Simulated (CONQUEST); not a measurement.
**A series of single points on SrHg**

System: SrHg (2 atoms in the cell).
Method: Kohn-Sham DFT of a periodic cell, AM05, PseudoDojo NC PBEsol, no spin polarisation (CONQUEST 1.3).

The 7 runs differ only in the geometry, by an even scaling of the cell at fixed fractional positions. The structure derives from an entry of the Crystallography Open Database.

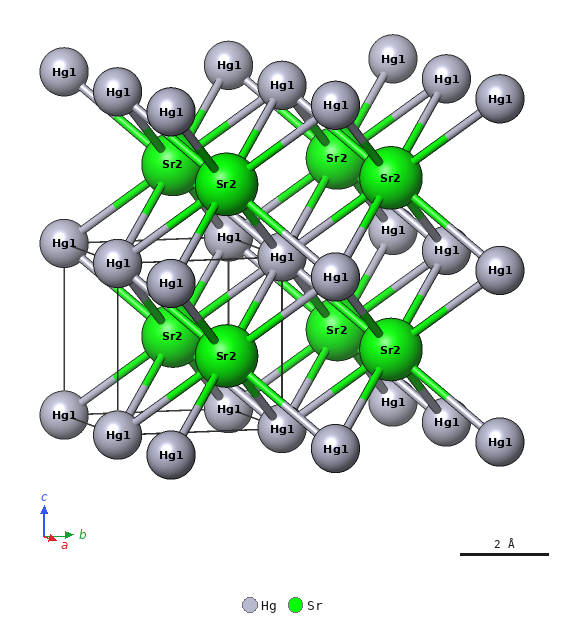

Figure 1. The structure of run 4 (ball-and-stick view of the cell of the calculation, repeated 2 × 2 × 2, seen slightly off an axis; atoms are numbered from 1 in the order of the input).

**Input of run 4**
```
IO.Title SrHg
IO.Coordinates coords.dat
IO.FractionalAtomicCoords F
IO.Iprint 2
IO.Iprint_init 1
General.NumberOfSpecies 2
General.PseudopotentialType hamann
General.DistanceUnits A
General.FunctionalType -120135
General.DifferentFunctional T
AtomMove.TypeOfRun static
AtomMove.FullStress T
Grid.PointsAlongX 32
Grid.PointsAlongY 32
Grid.PointsAlongZ 32
DM.SolutionMethod diagon
Diag.MPMesh T
Diag.GammaCentred T
Diag.MPMeshX 4
Diag.MPMeshY 4
Diag.MPMeshZ 4
Diag.kT 0.00099223
minE.SCTolerance 1e-6
SC.MaxIters 100
IO.AtomChargeOutput T
%block ChemicalSpeciesLabel
1 200.590 Hg
2 87.620 Sr
%endblock
```

Command:
```bash
Conquest
```

Lattice vectors (Å) and fractional positions of run 4:
```
   3.955000    0.000000    0.000000
   0.000000    3.955000    0.000000
   0.000000    0.000000    3.955000
Hg  0.000000  0.000000  0.000000
Sr  0.500000  0.500000  0.500000
```

Run 3 has the same physical settings and fractional positions; its lattice vectors (Å) are:
```
   3.928456    0.000000    0.000000
   0.000000    3.928456    0.000000
   0.000000    0.000000    3.928456
```

**Results, with one run withheld**

```tsv
run	volume per atom (Å³)	free energy per atom, from the lowest run given (meV)	pressure (GPa)
1	29.076	25.31	3.33
2	29.695	14.01	2.42
3	30.313	?	?
4	30.932	0.89	0.57
5	31.551	0.00	−0.02
6	32.169	1.72	−0.68
7	32.788	4.54	−0.92
```

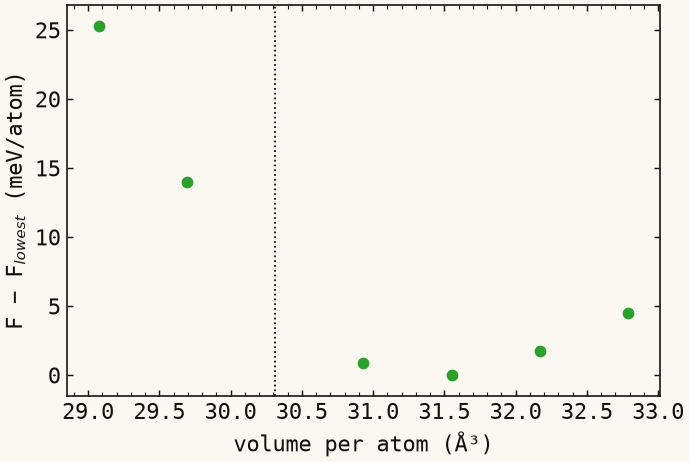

Figure 2. Free energy per atom of the runs given; the dotted line marks run 3.

Estimate the energy of run 3 from the others.

A cubic polynomial in V^(−2/3) (the Birch–Murnaghan form), fitted to the 6 runs given, misses them by at most 0.48 meV per atom. With x = V^(−2/3) − 0.10136 Å⁻², it reads F = 1.128 + 1881.5 x + 7.9383e+05 x² + 8.5145e+06 x³ (meV per atom). At run 3 it gives 5.77 meV per atom, and the run itself gives 5.79. The slope of the fit gives a pressure −dF/dV of 1.57 GPa there, and the run prints 1.90 GPa. The two needn't agree exactly: the fit is approximate, and the printed stress carries an error of its own. The fit has its minimum at 31.551 Å³ per atom, where V d²F/dV² gives 34.5 GPa: the bulk modulus at this level, since symmetry fixes the shape and the positions.

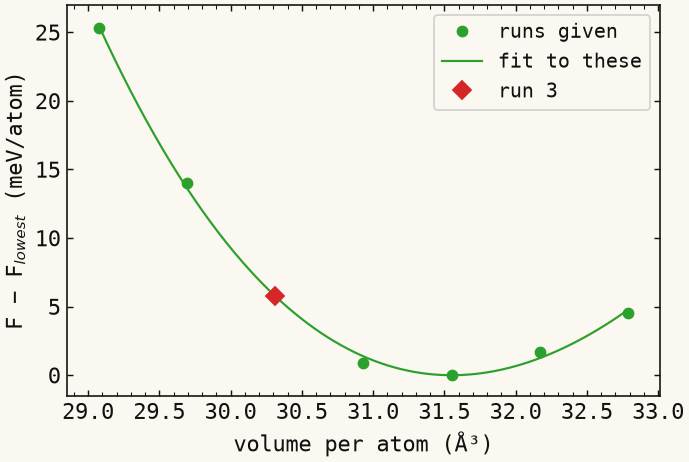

Figure 3. The fit and the withheld run.

**Some lines of the output (run 3)**
```
[...]
          DFT Total Energy                 :      -200.643988863867548 Ha
          Free Energy (E-TS)               :      -200.645787595530379 Ha
          DFT Total Energy                 :      -200.645592739464234 Ha
          Free Energy (E-TS)               :      -200.645785563176958 Ha
          DFT Total Energy                 :      -200.645596935412016 Ha
          Free Energy (E-TS)               :      -200.645784345773365 Ha
          DFT Total Energy                 :      -200.645598560184624 Ha
          Free Energy (E-TS)               :      -200.645783919442351 Ha
          DFT Total Energy                 :      -200.645598881604798 Ha
          Free Energy (E-TS)               :      -200.645783825257467 Ha
          DFT Total Energy                 :      -200.645598807455031 Ha
      | Free Energy as E-TS      =      -200.645783825257467 Ha
      |* DFT total energy        =      -200.645598807455031 Ha
    force: Average pressure:      1.90172618 GPa
```

Notes: Also noted for this run: read_and_write: Functional in input file differs to pseudopotential but proceeding: -120135 -116133. Points of doubt noted for this run: output prints bohr positions as angstrom; potential of other functional. Spin–orbit coupling is left out, which matters for Hg. With a small basis of atomic orbitals these values can differ much from converged plane-wave results.

Run times: 7 timed runs behind this (AM05 equation of state) took 12 to 14 s of wall time each (median 13 s), on one thread of AMD EPYC 9R45 (Zen 5). The hosts were shared with other jobs.
